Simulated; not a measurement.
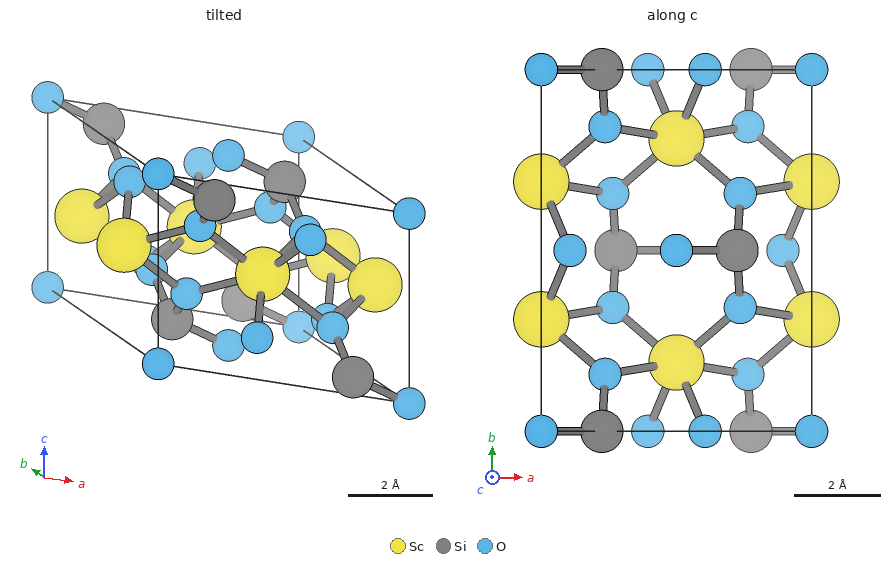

The crystal in a ball-and-stick representation, seen slightly off an axis and along the c axis. The lines enclose the conventional unit cell; boundary atoms appear with their images.

Sc$_{2}$Si$_{2}$O$_{7}$, space group C2/m (No. 12), a = 6.514 Å, b = 8.499 Å, c = 4.688 Å, α = 90.00°, β = 102.80°, γ = 90.00°. The model was built from a structure as deposited in the Crystallography Open Database. Earlier steps of the study may have refined or changed the cell and positions. It was the input of a calculation with the program.

This one geometry was computed with an electronic-structure code (DFT, plane waves, PAW) at six levels of theory: dielectric-dependent PBE0 (fraction 1/eps_inf of PBE), LC-wPBE, LDA, HSE06, PBE0 and PBE. It was relaxed beforehand with r2SCAN.

Question: Which level gives the highest pressure at this volume, and what does that say about its equilibrium volume?

Answer: Highest: PBE (4.8 GPa), which points to the largest equilibrium volume. Lowest, with the smallest volume: LDA (-5.1 GPa). Levels within 0.5 GPa of each other can't be told apart.

Question: How does the band gap change with the level of theory?

Answer: LDA: a gap of 4.28 eV, indirect; PBE: a gap of 4.41 eV, indirect; HSE06: a gap of 6.39 eV, indirect; PBE0: a gap of 7.16 eV, indirect; dielectric-dependent PBE0 (fraction 1/eps_inf of PBE): a gap of 7.52 eV, indirect; LC-wPBE: a gap of 12.20 eV, indirect.

Question: Collect the results in a table.

Answer:
| level | cutoff (eV) | k-mesh of the run's cell | gap (eV) | pressure (GPa) |
| --- | --- | --- | --- | --- |
| dielectric-dependent PBE0 (fraction 1/eps_inf of PBE) | 420 | 4×4×4 | 7.52 | -1.2 |
| LC-wPBE | 420 | 4×4×4 | 12.20 | -0.9 |
| LDA | 420 | 6×6×6 | 4.28 | -5.1 |
| HSE06 | 420 | 4×4×4 | 6.39 | -0.4 |
| PBE0 | 420 | 4×4×4 | 7.16 | -0.5 |
| PBE | 420 | 6×6×6 | 4.41 | 4.8 |

Gaps are taken on the k-mesh, the band path or extra points of each run.

Time and hardware: 6 timed runs behind this (inputs of 11 atoms) took 9.8 s to 3.1 min of wall time each (median 1.9 min), on 4 threads of Arm Neoverse V1. For example: LDA single point, 9.8 s; PBE band structure, 11 s; LC-wPBE single point, 90 s; HSE06 single point, 2.3 min; PBE0 single point, 2.4 min. Launch command: `dft run input.yaml --threads 4 --pin off --max-ram 7372MiB --backend cpu --events-out ev --progress --plain --runs-dir out`. The times give a sense of scale, and aren't a controlled comparison. The hosts were shared, and the program was a development build.
